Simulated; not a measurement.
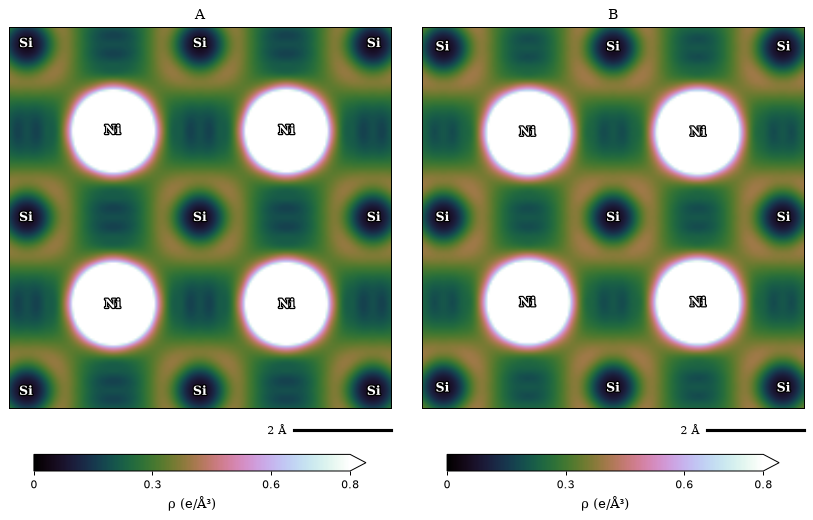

SiNi3. The valence electron density of two cells that differ in size, on the (010) plane of each (indices in the axes of the calculation cell), at one length scale and on one colour scale: A has 11.4 Å³ an atom and B 10.8.

Space group Pm-3m; computed without spin polarisation.

Method: DFT PBE, scalar-relativistic, plane waves, PAW.

Core electrons are frozen (PAW), and the valence fields are smoothed inside the atomic spheres.

> What changes from the larger cell to the smaller?

From the larger cell to the smaller, the shortest Si–Ni contact goes from 2.53 to 2.48 Å, and the density at its midpoint from 0.33 to 0.36 e/Å³; the pressure goes from −11 to 0.0 GPa.

Cost: of two timed runs behind this (PBE single point), the shorter needed 4 s of wall time and the longer 31 s, on one thread of Intel Xeon 6975P-C (Granite Rapids) or Intel Xeon Platinum 8581C (Emerald Rapids). Shared hosts; development build.
